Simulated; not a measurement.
# Calculations on SnSe

**1. Relaxation**

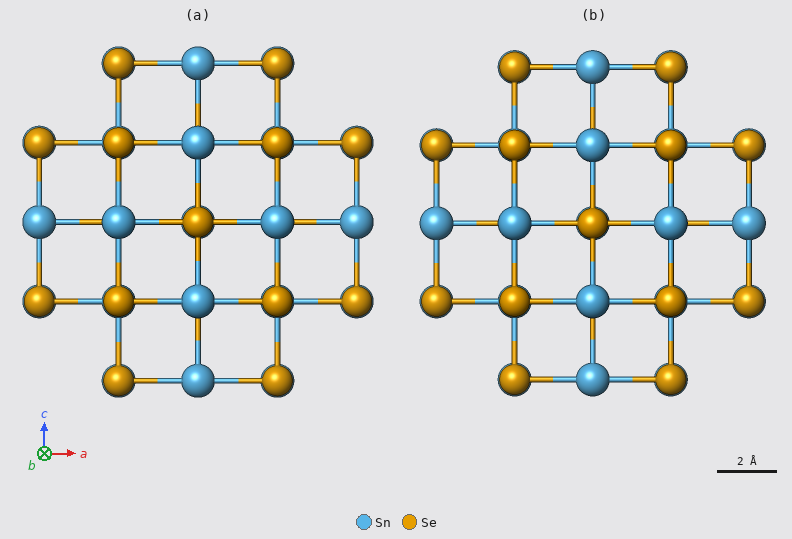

The structure of solid SnSe (set up in Fm-3m) before (left) and after (right) a relaxation, at one scale.

A ball-and-stick model of the conventional cell (4 times the calculation's cell), seen along the b axis. Lengths and directions refer to the drawn axes.

Case: relaxed at 40 GPa.

Method: DFT PBE, scalar-relativistic, plane waves, PAW.

The input:
```yaml
crystal:
  lattice:
    - [0.0, 2.7190128711, 2.7190128711]
    - [2.7190128711, 0.0, 2.7190128711]
    - [2.7190128711, 2.7190128711, 0.0]
  atoms:
    - { symbol: Sn, position: [0.0, 0.0, 0.0] }
    - { symbol: Se, position: [0.5, 0.5, 0.5] }
basis:
  ecutwfc: 420
kpoints:
  mp_grid: { grid: [12, 12, 12] }
hamiltonian:
  xc: pbe
scf:
  occupations: { method: gaussian, width: 0.01 }
output:
  forces: true
  stress: true
  eigenvalues: true
relax:
  adjacent_minimum: "off"
  f_tol: 0.008
  max_steps: 50
  cell: { stress_tol: 0.08, p_target: 40.0 }
```

Run as
```bash
dft run input.yaml --threads 1 --pin off --max-ram 2560MiB --backend cpu --events-out ev --progress --plain --runs-dir out
```

> Describe what moved and what it gained.

No atom moves by more than 0.005 Å relative to the cell. The drawn cell changes as follows: a = b = c 5.438 → 5.352 Å (−1.6 %); the volume changes by −4.7 %. Among the contacts that change: Sn1–Se2 2.719 → 2.676 Å. The space group stays Fm-3m (No. 225). After 3 accepted moves (5 points after the start) the energy has risen by 210 meV per atom. With the target pressure of 40 GPa, the enthalpy E + pV changes by −25.8 meV per atom. All forces vanish by symmetry, so only the cell relaxes. Pressure: 31.55 GPa at the start and 40.00 GPa at the end. The line search rejected the trial step at point 1 of the run, counted from 0. At 1 point the geometry stayed and the basis and grid were re-selected for the new cell (energy shift of 0.3 meV per atom at most each time). The run took 18 s on 1 thread of Intel(R) Xeon(R) Platinum 8259CL CPU @ 2.50GHz (Skylake/Cascade Lake), on a shared host, peak memory 0.4 GiB.

**2. Relaxation**

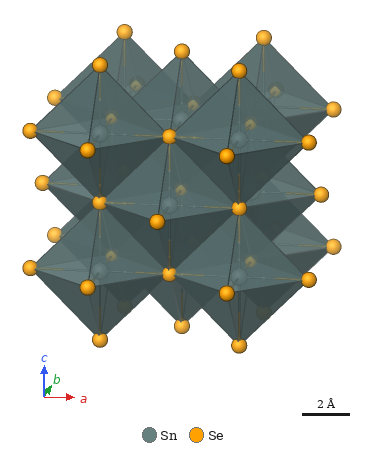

Starting structure of solid SnSe (set up in Fm-3m). The picture is a polyhedral view of the conventional cell (4 times the calculation's cell), seen slightly off an axis. Lengths and directions refer to the drawn axes.

Computed with DFT PBE, scalar-relativistic, plane waves, PAW.

Input
```yaml
crystal:
  lattice:
    - [0.0, 3.0104337128, 3.0104337128]
    - [3.0104337128, 0.0, 3.0104337128]
    - [3.0104337128, 3.0104337128, 0.0]
  atoms:
    - { symbol: Sn, position: [0.0, 0.0, 0.0] }
    - { symbol: Se, position: [0.5, 0.5, 0.5] }
basis:
  ecutwfc: 420
kpoints:
  mp_grid: { grid: [10, 10, 10] }
hamiltonian:
  xc: pbe
scf:
  occupations: { method: gaussian, width: 0.02 }
output:
  forces: true
  stress: true
  eigenvalues: true
  write_density: true
  write_potential: true
  elf: true
  volumetric_format: npy
relax:
  adjacent_minimum: "off"
  f_tol: 0.005
  max_steps: 80
  cell: { stress_tol: 0.05 }
```

Launched with:
```bash
dft run input.yaml --threads 1 --pin off --max-ram 2560MiB --backend cpu --events-out ev --progress --plain --runs-dir out
```

**Predict the outcome.**

The atoms keep their places relative to the cell (all moves are under 0.005 Å). Cell: a = b = c 6.021 → 6.062 Å (+0.7 %). Volume +2.0 %. Some distances before and after: Sn1–Se2 3.010 → 3.031 Å. The space group stays Fm-3m (No. 225). Over 2 accepted moves (3 points after the start) the energy falls by 1.7 meV per atom. All forces vanish by symmetry, so only the cell relaxes. Pressure: 1.01 GPa at the start and −0.01 GPa at the end. The SCF was repeated once at an unchanged geometry on a basis and grid sized afresh for the cell, which shifted the energy by 0.1 meV per atom at most.

**3. Series**

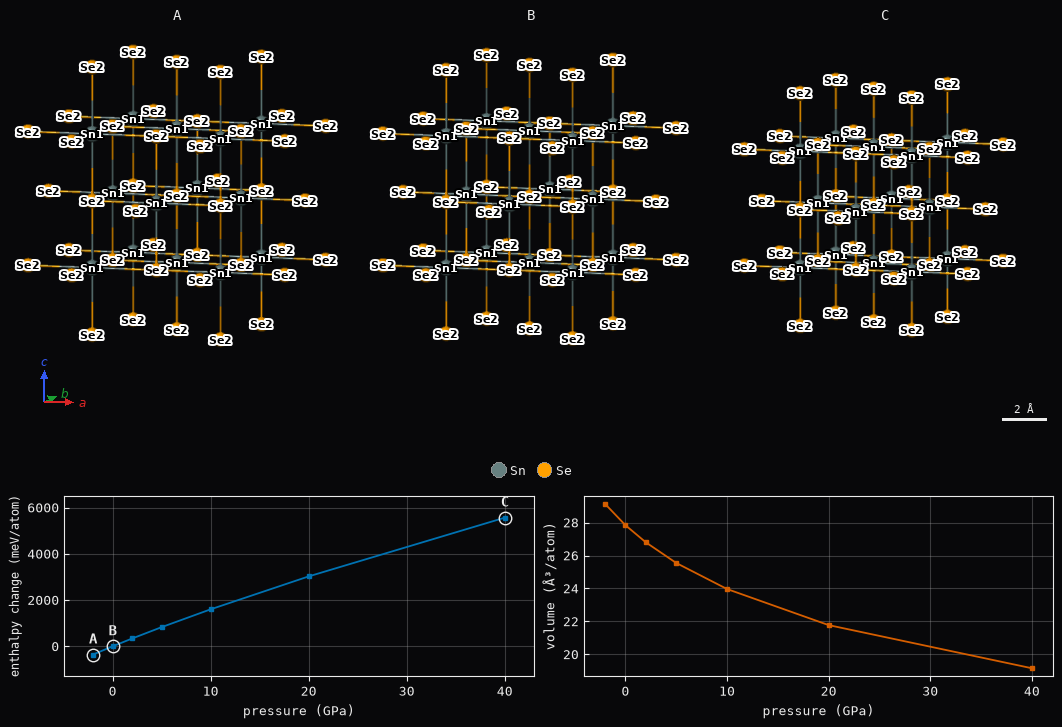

Members of a series of calculations on crystalline SnSe (set up in Fm-3m), marked on the first curve. Style: ball-and-stick. Shown: the conventional cell (4 times the calculation's cell), slightly off an axis. Lengths and directions refer to the drawn axes.

Theory: DFT PBE, scalar-relativistic, plane waves, PAW. (plane-wave cutoff 420 eV; occupations gaussian; no spin polarisation) The k-mesh is chosen for each cell (10×10×10, 12×12×12). Smearing widths differ between the runs.

Question: How does the crystal respond to pressure?

Answer: The structure is relaxed at several pressures. A (pressure −2.0 GPa): enthalpy change −355 meV/atom, volume 29.13 Å³ per atom. B (pressure 0.0 GPa): enthalpy change 0.0 meV/atom, volume 27.84 Å³ per atom. C (pressure 40.0 GPa): enthalpy change 5566 meV/atom, volume 19.16 Å³ per atom. The rest compares A with C. The drawn cell changes as follows: a = b = c 6.154 → 5.352 Å (−13.0 %); the volume changes by −34.2 %. Some distances before and after: Se–Sn 3.077 → 2.676 Å.
